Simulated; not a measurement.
Si8SO15 (cell with a defect)

The calculation's input:

```
crystal:
  lattice:
    - [5.0262964608, -5.0262964608, 0.0]
    - [-5.0262964608, -5.0262964608, 0.0]
    - [0.0, 0.0, -7.3717295607]
  atoms:
    - { symbol: Si, position: [0.5, 0.5, 0.0] }
    - { symbol: Si, position: [0.0, 0.5, 0.5] }
    - { symbol: Si, position: [0.0, 1.0, 1.0] }
    - { symbol: Si, position: [0.5, 1.0, 0.5] }
    - { symbol: Si, position: [0.75, 0.25, 0.25] }
    - { symbol: Si, position: [0.25, 0.25, 0.75] }
    - { symbol: Si, position: [0.25, 0.75, 0.25] }
    - { symbol: Si, position: [0.75, 0.75, 0.75] }
    - { symbol: S, position: [0.9212397464, 0.3287602536, 0.375] }
    - { symbol: O, position: [0.4212397464, 0.3287602536, 0.875] }
    - { symbol: O, position: [0.4212397464, 0.8287602536, 0.375] }
    - { symbol: O, position: [0.9212397464, 0.8287602536, 0.875] }
    - { symbol: O, position: [0.8287602536, 0.0787602536, 0.125] }
    - { symbol: O, position: [0.3287602536, 0.0787602536, 0.625] }
    - { symbol: O, position: [0.3287602536, 0.5787602536, 0.125] }
    - { symbol: O, position: [0.8287602536, 0.5787602536, 0.625] }
    - { symbol: O, position: [0.6712397464, 0.4212397464, 0.125] }
    - { symbol: O, position: [0.1712397464, 0.4212397464, 0.625] }
    - { symbol: O, position: [0.1712397464, 0.9212397464, 0.125] }
    - { symbol: O, position: [0.6712397464, 0.9212397464, 0.625] }
    - { symbol: O, position: [0.5787602536, 0.1712397464, 0.375] }
    - { symbol: O, position: [0.0787602536, 0.1712397464, 0.875] }
    - { symbol: O, position: [0.0787602536, 0.6712397464, 0.375] }
    - { symbol: O, position: [0.5787602536, 0.6712397464, 0.875] }
  host:
    lattice:
      - [-2.5131482304, 2.5131482304, 3.6858647803]
      - [2.5131482304, -2.5131482304, 3.6858647803]
      - [2.5131482304, 2.5131482304, -3.6858647803]
    atoms:
      - { symbol: Si, position: [0.0, 0.0, 0.0] }
      - { symbol: Si, position: [0.75, 0.25, 0.5] }
      - { symbol: O, position: [0.375, 0.2174794929, 0.3424794929] }
      - { symbol: O, position: [0.9674794929, 0.625, 0.8424794929] }
      - { symbol: O, position: [0.7825205071, 0.125, 0.1575205071] }
      - { symbol: O, position: [0.875, 0.0325205071, 0.6575205071] }
basis:
  ecutwfc: 420
  xc_grid: 2
kpoints:
  mp_grid: { grid: [2, 2, 2], shift: [0.5, 0.5, 0.5] }
hamiltonian:
  xc: pbe
scf:
  occupations: { method: gaussian, width: 0.02 }
output:
  forces: true
  stress: false
  eigenvalues: true
  charged_corrections:
    defect_position: [0.92123975, 0.32876025, 0.375]
    epsilon: [[3.8795, 0.0, 0.0], [0.0, 3.8795, 0.0], [0.0, 0.0, 4.0911]]
  write_density: true
  write_potential: true
  elf: true
  volumetric_format: npy
relax:
  adjacent_minimum: "off"
  f_tol: 0.03
  max_steps: 40
```

Run with:

```sh
dft run input.yaml --threads 8 --pin off --max-ram 16384MiB --backend cpu --events-out ev --progress --plain --runs-dir out
```

The fields are those of the relaxed geometry.

Theory: DFT PBE, scalar-relativistic, plane waves, PAW.

In a PAW calculation such maps are meaningful between the atoms, not at the nuclei.

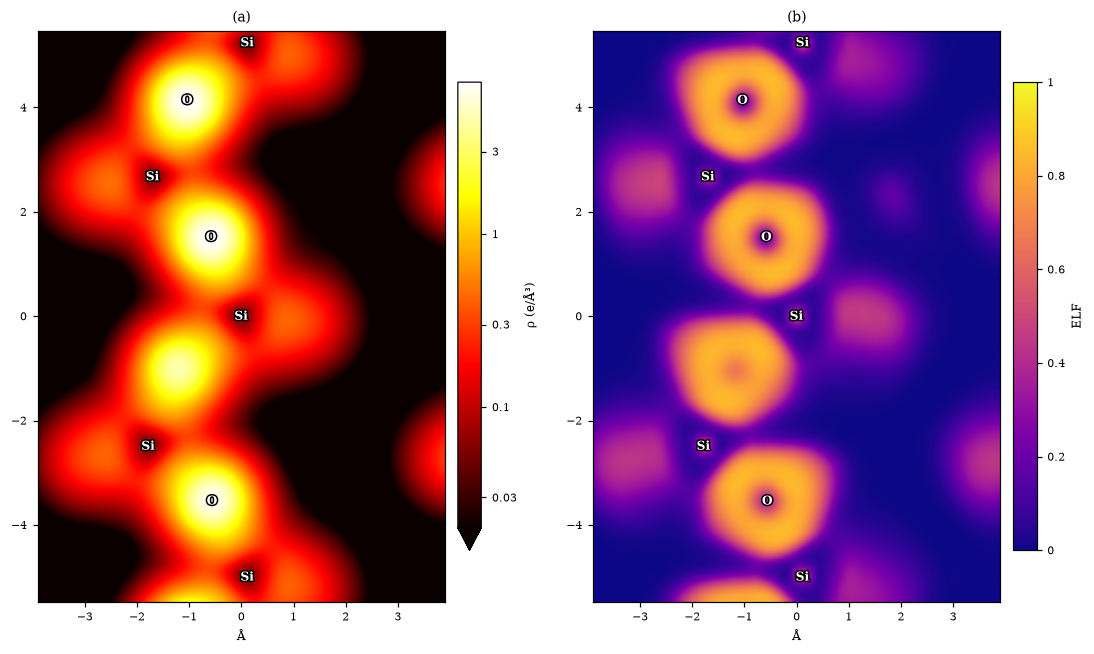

Figure 1. (a) valence electron density; (b) electron localisation function on the (101̄) plane of the calculation cell.

What do the fields say about this system?

Answer. The section cuts through Si and O sites.
Atoms just off the plane (O, 0.4 Å away) can leave unmarked features too.
Si–O (1.61 Å): ρ is about 1.2 e/Å³ halfway; the ELF peaks at about 0.85 between the atoms, as expected for a polar covalent bond.
The density dies away to nearly zero in the voids.
The ELF also peaks beside O, away from the bonds: lone-pair regions.

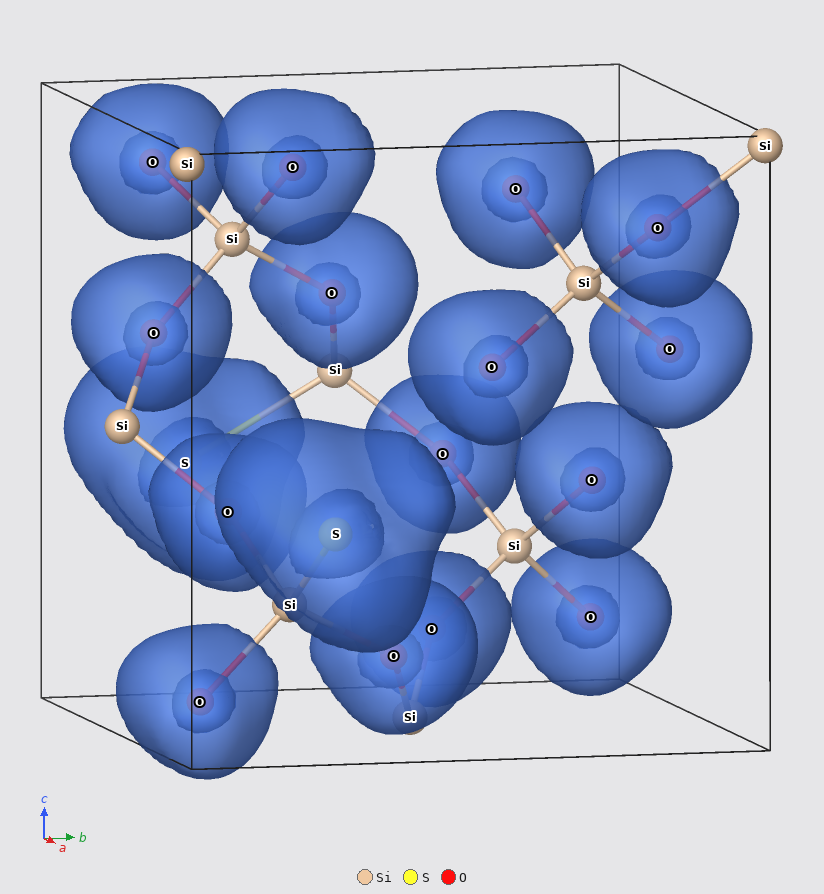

Figure 2. Isosurface of the electron localisation function at 0.7 (blue), seen slightly off an axis. Core shells and regions of very low density are left out. Sticks mark near contacts.

Describe the localisation domains.

Answer. The surface consists of 15 regions on O in which the atom's valence shell and bonds are merged and one region on S in which the atom's valence shell and bonds are merged, counted in one cell of 24 atoms. Any copies at cell faces, edges or corners count once. Profiles from the grid: Si–S (2.11 Å): the ELF peaks at about 0.90 between the atoms, as expected for a covalent bond.

Does the calculation make it a metal, or give it a gap?

Answer. It is gapped, with a Kohn–Sham gap of 5.6 eV on the k-point mesh, an upper bound to the gap of this method.

Run time: the PBE relaxation behind this (24 atoms in its input) took 21 s of wall time on 8 threads of Arm Neoverse V1, with a peak memory of 0.8 GiB. The machine was shared, and the program was a development build.
